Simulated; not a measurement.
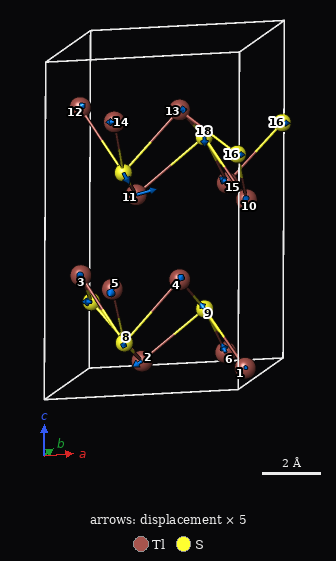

This is a relaxation of crystalline Tl$_{2}$S (built on the database structure type). The starting structure is drawn; blue arrows show the displacements (the part carried along by the change of the cell is left out), 5 times their true length.

The picture is a ball-and-stick view of the cell of the calculation, reduced to other axes, seen slightly off an axis. Lengths and directions refer to the drawn axes.

Case: shaken.

Method: DFT, PBEsol, plane waves, PAW. Set-up: plane-wave cutoff 420 eV; k-point mesh 6 × 6 × 2; occupations fermi dirac; smearing width 0.05 eV; no spin polarisation; cell and atoms relaxed; force threshold 0.01 eV/Å; at most 120 steps.

### Atoms of which element are displaced furthest, and by how much?

Thallium: up to 0.16 Å, against 0.10 Å for sulfur.

### What did the optimiser do to the structure, and how much energy did it gain?

A Tl atom moves most relative to the cell: 0.16 Å roughly along +a. Largest moves by element: Tl 0.16 Å, S 0.10 Å. The volume changes by −0.1 %, with a 7.032 → 7.012 Å (−0.3 %), b 7.052 → 7.013 Å (−0.5 %), c 11.851 → 12.007 Å (+1.3 %), α 88.9° → 90.0°, β 89.2° → 90.0°, γ 60.6° → 60.0°. Near-neighbour distances that change, for instance: S–Tl 3.111 → 2.915 Å, S–Tl 3.009 → 2.828 Å, S–Tl 2.998 → 2.860 Å, S–Tl 2.882 → 3.016 Å. Among the angles between lasting bonds that change: Tl–S–Tl 77.4° → 71.7°, Tl–S–Tl 101.4° → 106.6°, S–Tl–S 93.7° → 89.1°. The space group (tolerance 0.01 Å) goes from P1 (No. 1) to P3 (No. 143). The energy falls by 10.6 meV per atom in 4 accepted moves (5 points after the start). The largest force component goes from 0.4 to 0.0099 eV/Å. Pressure: 0.07 GPa at the start and −0.02 GPa at the end. The SCF was repeated once at an unchanged geometry on a basis and grid sized afresh for the cell, which shifted the energy by less than 0.05 meV per atom at most. The run took 72 s on 1 × NVIDIA H100 80GB HBM3 with 2 threads of AMD EPYC 7R13 Processor (Zen 3), on a shared host, peak memory 1.4 GiB.
